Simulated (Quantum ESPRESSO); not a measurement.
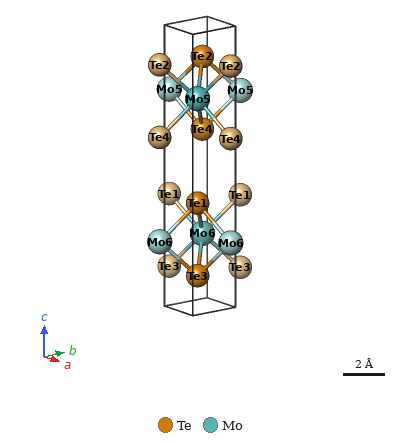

Figure 1. The structure as given in the input (ball-and-stick view of the cell of the calculation, seen slightly off an axis; neighbours outside the cell are drawn fainter; atoms are numbered from 1 in the order of the input).

## Relaxation of cell and atoms, with input and output: MoTe$_{2}$ (part 1 of 3)

The run: relaxation of cell and atoms of MoTe$_{2}$ (P6₃/mmc, 6 atoms in the cell). Method and program: Kohn-Sham DFT of a periodic cell, PBE with D3(BJ), PseudoDojo 0.4.1 SR PBE standard, no spin polarisation (Quantum ESPRESSO 7.5).

The structure derives from an entry of the Crystallography Open Database.

**Output**
```
This program is part of the open-source Quantum ESPRESSO suite
     for quantum simulation of materials; please cite
         "P. Giannozzi et al., J. Phys.:Condens. Matter 21 395502 (2009);
         "P. Giannozzi et al., J. Phys.:Condens. Matter 29 465901 (2017);
         "P. Giannozzi et al., J. Chem. Phys. 152 154105 (2020);
          URL
     in publications or presentations arising from this work. More details at

     Message from routine setup:
     using ibrav=0 with symmetry is DISCOURAGED, use correct ibrav instead

     K-points division:     npool     =       2
     Subspace diagonalization in iterative solution of the eigenvalue problem:
     a serial algorithm will be used

     G-vector sticks info
     --------------------
     sticks:   dense  smooth     PW     G-vecs:    dense   smooth      PW
     Sum         967     967    283                97585    97585   14847

     Using Slab Decomposition

     bravais-lattice index     =            0
     lattice parameter (alat)  =       6.6484  a.u.
     unit-cell volume          =    1010.8264 (a.u.)^3
     number of atoms/cell      =            6
     number of atomic types    =            2
     number of electrons       =        92.00
     number of Kohn-Sham states=           60
     kinetic-energy cutoff     =      80.0000  Ry
     charge density cutoff     =     320.0000  Ry
     scf convergence threshold =      1.2E-09
     mixing beta               =       0.5000
     number of iterations used =            8  plain     mixing
     energy convergence thresh.=      1.0E-05
     force convergence thresh. =      4.0E-04
     press convergence thresh. =      3.0E-01
     Exchange-correlation= PBE
                           (   1   4   3   4   0   0   0)
     nstep                     =           40

     celldm(1)=   6.648434  celldm(2)=   0.000000  celldm(3)=   0.000000
     celldm(4)=   0.000000  celldm(5)=   0.000000  celldm(6)=   0.000000

     crystal axes: (cart. coord. in units of alat)
               a(1) = (   1.000000   0.000000   0.000000 )
               a(2) = (  -0.500000   0.866025   0.000000 )
               a(3) = (   0.000000   0.000000   3.971804 )

     reciprocal axes: (cart. coord. in units 2 pi/alat)
               b(1) = (  1.000000  0.577350 -0.000000 )
               b(2) = (  0.000000  1.154701  0.000000 )
               b(3) = (  0.000000 -0.000000  0.251775 )

     PseudoPot. # 1 for Te read from file:
     Te.upf
     Pseudo is Norm-conserving + core correction, Zval = 16.0
     Generated using ONCVPSP code by D. R. Hamann
     Using radial grid of 1294 points,  6 beta functions with:
                l(1) =   0
                l(2) =   0
                l(3) =   1
                l(4) =   1
                l(5) =   2
                l(6) =   2

     PseudoPot. # 2 for Mo read from file:
     Mo.upf
     Pseudo is Norm-conserving + core correction, Zval = 14.0
     Generated using ONCVPSP code by D. R. Hamann
     Using radial grid of 1640 points,  6 beta functions with:
                l(1) =   0
                l(2) =   0
                l(3) =   1
                l(4) =   1
                l(5) =   2
                l(6) =   2

     atomic species   valence    mass     pseudopotential
     Te               16.00   127.60000     Te( 1.00)
     Mo               14.00    95.95000     Mo( 1.00)

     24 Sym. Ops., with inversion, found (12 have fractional translation)

   Cartesian axes

     site n.     atom                  positions (alat units)
         1        Te     tau(   1) = (   0.5000000   0.2886751   1.5053136  )
         2        Te     tau(   2) = (  -0.0000000   0.5773503   3.4912155  )
         3        Te     tau(   3) = (   0.5000000   0.2886751   0.4805883  )
         4        Te     tau(   4) = (  -0.0000000   0.5773503   2.4664901  )
         5        Mo     tau(   5) = (   0.5000000   0.2886751   2.9788528  )
         6        Mo     tau(   6) = (  -0.0000000   0.5773503   0.9929509  )

     --------------------------------------------
     DFT-D3 Dispersion Correction (3-body terms):
     --------------------------------------------
       Reference C6 values for interpolation:

         atom   Coordination number   C6
         Mo         0.000          1691.79
         Mo         1.942          1004.01
         Mo        11.056           674.22
         Te         0.000           851.07
         Te         0.981           850.20
         Te         1.964           837.16

       Values used:

         atom   Coordination number  R0_AB[au]  C6      C8
         Te         4.911            3.676    837.16  84978.05
         Te         4.911            3.676    837.16  84978.05
         Te         4.911            3.676    837.16  84978.05
         Te         4.911            3.676    837.16  84978.05
         Mo         7.603            3.547    674.22  77634.20
         Mo         7.603            3.547    674.22  77634.20

         Molecular C6 ( Ry / a.u.^6 ) =     28103.30

     number of k points=    20  Fermi-Dirac smearing, width (Ry)=  0.0037
                       cart. coord. in units 2pi/alat
        k(    1) = (   0.0000000   0.0000000   0.0000000), wk =   0.0156250
        k(    2) = (   0.0000000   0.0000000  -0.1258874), wk =   0.0156250
        k(    3) = (   0.0000000   0.1443376   0.0000000), wk =   0.0937500
        k(    4) = (   0.0000000   0.1443376  -0.1258874), wk =   0.0937500
        k(    5) = (   0.0000000   0.2886751   0.0000000), wk =   0.0937500
        k(    6) = (   0.0000000   0.2886751  -0.1258874), wk =   0.0937500
        k(    7) = (   0.0000000   0.4330127   0.0000000), wk =   0.0937500
        k(    8) = (   0.0000000   0.4330127  -0.1258874), wk =   0.0937500
        k(    9) = (   0.0000000  -0.5773503   0.0000000), wk =   0.0468750
        k(   10) = (   0.0000000  -0.5773503  -0.1258874), wk =   0.0468750
        k(   11) = (   0.1250000   0.2165064   0.0000000), wk =   0.0937500
        k(   12) = (   0.1250000   0.2165064  -0.1258874), wk =   0.0937500
        k(   13) = (   0.1250000   0.3608439   0.0000000), wk =   0.1875000
        k(   14) = (   0.1250000   0.3608439  -0.1258874), wk =   0.1875000
        k(   15) = (   0.1250000   0.5051815   0.0000000), wk =   0.1875000
        k(   16) = (   0.1250000   0.5051815  -0.1258874), wk =   0.1875000
        k(   17) = (   0.2500000   0.4330127   0.0000000), wk =   0.0937500
        k(   18) = (   0.2500000   0.4330127  -0.1258874), wk =   0.0937500
        k(   19) = (   0.2500000   0.5773503   0.0000000), wk =   0.0937500
        k(   20) = (   0.2500000   0.5773503  -0.1258874), wk =   0.0937500

     Dense  grid:    97585 G-vectors     FFT dimensions: (  40,  40, 160)

     Initial potential from superposition of free atoms

     starting charge      91.9963, renormalised to      92.0000
     Starting wfcs are   56 randomized atomic wfcs +    4 random wfcs

     Self-consistent Calculation

     iteration #  1     ecut=    80.00 Ry     beta= 0.50
     Davidson diagonalization with overlap
     ethr =  1.00E-02,  avg # of iterations =  5.3

     Threshold (ethr) on eigenvalues was too large:
     Diagonalizing with lowered threshold

     Davidson diagonalization with overlap
     ethr =  3.40E-04,  avg # of iterations =  3.5

     total energy              =   -1120.21459241 Ry
     estimated scf accuracy    <       0.32743942 Ry

     iteration #  2     ecut=    80.00 Ry     beta= 0.50
     Davidson diagonalization with overlap
     ethr =  3.56E-04,  avg # of iterations =  2.0

     total energy              =   -1120.15025527 Ry
     estimated scf accuracy    <       0.83081456 Ry

     iteration #  3     ecut=    80.00 Ry     beta= 0.50
     Davidson diagonalization with overlap
     ethr =  3.56E-04,  avg # of iterations =  2.9

     total energy              =   -1120.28809072 Ry
     estimated scf accuracy    <       0.21138755 Ry

     iteration #  4     ecut=    80.00 Ry     beta= 0.50
     Davidson diagonalization with overlap
     ethr =  2.30E-04,  avg # of iterations =  1.7

     total energy              =   -1120.30752158 Ry
     estimated scf accuracy    <       0.00327942 Ry

     iteration #  5     ecut=    80.00 Ry     beta= 0.50
     Davidson diagonalization with overlap
     ethr =  3.56E-06,  avg # of iterations =  7.3

     total energy              =   -1120.30806986 Ry
     estimated scf accuracy    <       0.00044494 Ry

     iteration #  6     ecut=    80.00 Ry     beta= 0.50
     Davidson diagonalization with overlap
     ethr =  4.84E-07,  avg # of iterations =  2.0

     total energy              =   -1120.30814754 Ry
     estimated scf accuracy    <       0.00007429 Ry

     iteration #  7     ecut=    80.00 Ry     beta= 0.50
     Davidson diagonalization with overlap
     ethr =  8.07E-08,  avg # of iterations =  1.0

     total energy              =   -1120.30815501 Ry
     estimated scf accuracy    <       0.00000039 Ry

     iteration #  8     ecut=    80.00 Ry     beta= 0.50
     Davidson diagonalization with overlap
     ethr =  4.22E-10,  avg # of iterations =  4.0

     total energy              =   -1120.30815522 Ry
     estimated scf accuracy    <       0.00000024 Ry

     iteration #  9     ecut=    80.00 Ry     beta= 0.50
     Davidson diagonalization with overlap
     ethr =  2.64E-10,  avg # of iterations =  1.5

     total energy              =   -1120.30815524 Ry
     estimated scf accuracy    <          3.9E-09 Ry

     iteration # 10     ecut=    80.00 Ry     beta= 0.50
     Davidson diagonalization with overlap
     ethr =  4.20E-12,  avg # of iterations =  3.1

     End of self-consistent calculation

          k = 0.0000 0.0000 0.0000 ( 12243 PWs)   bands (ev):

   -48.0515 -48.0515 -23.9743 -23.9743 -23.9740 -23.9740 -23.9628 -23.9628
   -23.9625 -23.9625 -23.9147 -23.9147 -23.9132 -23.9132 -23.9043 -23.9043
   -23.9029 -23.9029 -23.8970 -23.8957 -23.8879 -23.8865 -22.2184 -22.2184
   -22.0675 -22.0675 -22.0675 -22.0675  -0.2695   0.0487   0.5920   1.0918
     6.8971   8.2003   9.6689  10.9530  10.9530  10.9681  10.9681  11.7367
    11.7367  11.7394  11.7726  11.7726  12.4660  12.8020  15.6865  15.6865
    15.8153  15.8153  15.9014  15.9014  16.1571  16.1571  18.4865  18.9666
    20.0033  20.4335  21.1022  21.6896

          k = 0.0000 0.0000-0.1259 ( 12304 PWs)   bands (ev):

   -48.0515 -48.0515 -23.9742 -23.9742 -23.9742 -23.9742 -23.9626 -23.9626
   -23.9626 -23.9626 -23.9140 -23.9140 -23.9140 -23.9140 -23.9035 -23.9035
   -23.9035 -23.9035 -23.8964 -23.8964 -23.8872 -23.8872 -22.2184 -22.2184
   -22.0675 -22.0675 -22.0675 -22.0675  -0.1472  -0.1472   0.8753   0.8753
     7.3969   7.3969  10.7537  10.7537  10.9604  10.9604  10.9604  10.9604
    11.7548  11.7548  11.7548  11.7548  12.7175  12.7175  15.7220  15.7220
    15.7220  15.7220  16.0575  16.0575  16.0575  16.0575  18.8154  18.8154
    20.6967  20.6968  20.7380  20.7380

          k = 0.0000 0.1443 0.0000 ( 12263 PWs)   bands (ev):

   -48.0502 -48.0502 -23.9728 -23.9725 -23.9709 -23.9706 -23.9653 -23.9650
   -23.9597 -23.9595 -23.9159 -23.9154 -23.9143 -23.9142 -23.9083 -23.9070
   -23.9046 -23.9031 -23.8954 -23.8944 -23.8861 -23.8849 -22.2081 -22.2081
   -22.0883 -22.0883 -22.0714 -22.0714  -0.0503   0.2645   0.7539   1.2328
     7.1383   8.4267   9.5555  10.4663  10.5098  11.0497  11.1239  11.1532
    11.4529  11.5038  11.6846  11.7904  12.5573  12.6648  15.0397  15.1098
    15.1336  15.1841  15.4313  15.7545  15.7883  16.0482  19.1662  19.7541
    20.1158  20.9140  21.2428  21.3604

          k = 0.0000 0.1443-0.1259 ( 12280 PWs)   bands (ev):

   -48.0502 -48.0502 -23.9726 -23.9726 -23.9708 -23.9708 -23.9651 -23.9651
   -23.9596 -23.9596 -23.9152 -23.9152 -23.9148 -23.9148 -23.9076 -23.9076
   -23.9038 -23.9038 -23.8949 -23.8949 -23.8855 -23.8855 -22.2081 -22.2081
   -22.0883 -22.0883 -22.0714 -22.0714   0.0694   0.0694   1.0283   1.0283
     7.6178   7.6178  10.4326  10.4326  10.5606  10.5606  11.1375  11.1375
    11.4793  11.4793  11.6907  11.6907  12.5906  12.5906  15.0830  15.0830
    15.1726  15.1726  15.5361  15.5361  15.9753  15.9753  19.6000  19.6000
    20.4253  20.4253  21.1774  21.1774

          k = 0.0000 0.2887 0.0000 ( 12244 PWs)   bands (ev):

   -48.0469 -48.0469 -23.9725 -23.9721 -23.9690 -23.9686 -23.9629 -23.9626
   -23.9523 -23.9521 -23.9186 -23.9169 -23.9168 -23.9167 -23.9161 -23.9154
   -23.9054 -23.9037 -23.8920 -23.8916 -23.8818 -23.8808 -22.1836 -22.1836
   -22.1382 -22.1382 -22.0806 -22.0806   0.5618   0.8581   1.2047   1.6163
     7.7298   8.8251   9.1556   9.2803   9.5495   9.8468  10.8875  10.9643
    11.1268  11.5612  11.6381  11.7057  11.8895  11.9581  13.9727  14.5651
    14.6533  14.7178  14.9666  15.5545  15.9462  16.3963  19.0249  19.2620
    19.6553  19.7072  19.7325  20.9210

          k = 0.0000 0.2887-0.1259 ( 12228 PWs)   bands (ev):

   -48.0469 -48.0469 -23.9723 -23.9723 -23.9688 -23.9688 -23.9627 -23.9627
   -23.9522 -23.9522 -23.9178 -23.9178 -23.9168 -23.9168 -23.9157 -23.9157
   -23.9045 -23.9045 -23.8918 -23.8918 -23.8813 -23.8813 -22.1836 -22.1836
   -22.1382 -22.1382 -22.0806 -22.0806   0.6707   0.6707   1.4483   1.4483
     8.1123   8.1123   9.3066   9.3066   9.8170   9.8170  10.9235  10.9235
    11.3580  11.3580  11.6021  11.6021  11.9097  11.9097  14.2465  14.2465
    14.7860  14.7860  15.1623  15.1623  16.1936  16.1936  18.9560  18.9560
    20.0606  20.0606  20.5049  20.5049

          k = 0.0000 0.4330 0.0000 ( 12194 PWs)   bands (ev):

   -48.0437 -48.0437 -23.9814 -23.9809 -23.9650 -23.9646 -23.9552 -23.9549
   -23.9450 -23.9448 -23.9233 -23.9221 -23.9209 -23.9192 -23.9180 -23.9176
   -23.9061 -23.9042 -23.8892 -23.8891 -23.8774 -23.8765 -22.1877 -22.1877
   -22.1595 -22.1594 -22.0899 -22.0899   1.3796   1.6132   1.7981   2.0785
     7.5720   7.8668   8.3417   8.5431   8.7155   9.5582  10.4258  10.5206
    10.7562  11.3033  11.4967  11.7548  12.0111  12.2006  13.9911  14.1658
    14.3436  14.5117  15.1163  15.9994  16.4478  16.5837  17.2079  18.1206
    18.4888  18.9259  19.1194  20.1025

          k = 0.0000 0.4330-0.1259 ( 12202 PWs)   bands (ev):

   -48.0437 -48.0437 -23.9811 -23.9811 -23.9648 -23.9648 -23.9550 -23.9550
   -23.9449 -23.9449 -23.9228 -23.9228 -23.9201 -23.9201 -23.9178 -23.9178
   -23.9051 -23.9051 -23.8892 -23.8892 -23.8769 -23.8769 -22.1877 -22.1877
   -22.1594 -22.1594 -22.0899 -22.0899   1.4626   1.4626   1.9720   1.9720
     7.7166   7.7166   8.3340   8.3340   9.2454   9.2454  10.4709  10.4709
    10.9557  10.9557  11.6907  11.6907  12.1080  12.1080  14.2177  14.2177
    14.2418  14.2418  15.7271  15.7271  16.2955  16.2955  17.5667  17.5667
    18.9307  18.9307  19.8355  19.8355

          k = 0.0000-0.5774 0.0000 ( 12178 PWs)   bands (ev):

   -48.0423 -48.0423 -23.9854 -23.9849 -23.9633 -23.9629 -23.9522 -23.9519
   -23.9419 -23.9418 -23.9256 -23.9245 -23.9216 -23.9200 -23.9184 -23.9181
   -23.9064 -23.9044 -23.8883 -23.8882 -23.8755 -23.8747 -22.2081 -22.2081
   -22.1495 -22.1495 -22.0937 -22.0937   1.8567   1.9963   2.1408   2.2810
     6.9482   7.2339   7.8561   7.9625   8.8669   9.5763  10.2550  10.3558
    10.8214  10.9856  11.7760  11.8367  12.1812  12.4677  14.0534  14.1129
    14.2393  14.5689  15.3903  16.0013  16.4928  16.6315  16.8404  16.8514
    18.1068  19.0595  19.1370  19.3453

          k = 0.0000-0.5774-0.1259 ( 12168 PWs)   bands (ev):
```

The PBE+D3(BJ) cell relaxation behind this (6 atoms in its input) took 20 min on 2 MPI ranks of Arm Neoverse V2. Launch command: `OMP_NUM_THREADS=1 mpirun -n 2 pw.x -nk 2 -in pw.in > pw.out`. The host was shared with other jobs.
